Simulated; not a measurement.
System: WC.

Space group P-6m2; the calculation finds a residual pressure of about 5 GPa at this fixed cell. Spin-orbit coupling, left out here, splits and shifts the levels of such heavy elements, by tenths of an eV up to several eV.

```yaml
crystal:
  lattice:
    - [2.90650, 0.00000, 0.00000]
    - [-1.45325, 2.51710, 0.00000]
    - [0.00000, 0.00000, 2.83660]
  atoms:
    - { symbol: W, position: [0.00000, 0.00000, 0.00000] }
    - { symbol: C, position: [0.66667, 0.33333, 0.50000] }
```

All numbers below come from DFT PBE, scalar-relativistic, plane waves, PAW.

**Which states lie at the band edges, or at the Fermi level if it is a metal?**

The calculation finds no gap at the Fermi level. The states at the Fermi level: W 5d (75 %) and C 2p (25 %) by Löwdin projection on a minimal orbital set; in space W about 75 % and C about 25 %.

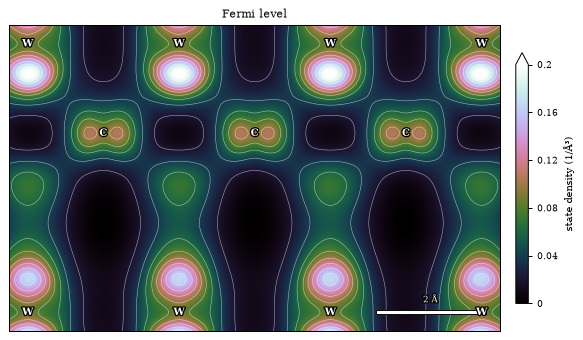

Computed densities of these states (window −0.25 to +0.25 eV about the Fermi level) on the (110) plane of the conventional cell.

In a PAW calculation such maps are meaningful between the atoms, not at the nuclei.

Of two timed runs behind this (inputs of 2 atoms), the shorter needed 10 s of wall time and the longer 36 s, on one thread of Arm Neoverse N1. Launch command: `dft run input.yaml --threads 1 --pin off --max-ram 2560MiB --backend cpu --events-out ev --progress --plain --runs-dir out`. The hosts were shared, so the times are rough. The program was a development build.
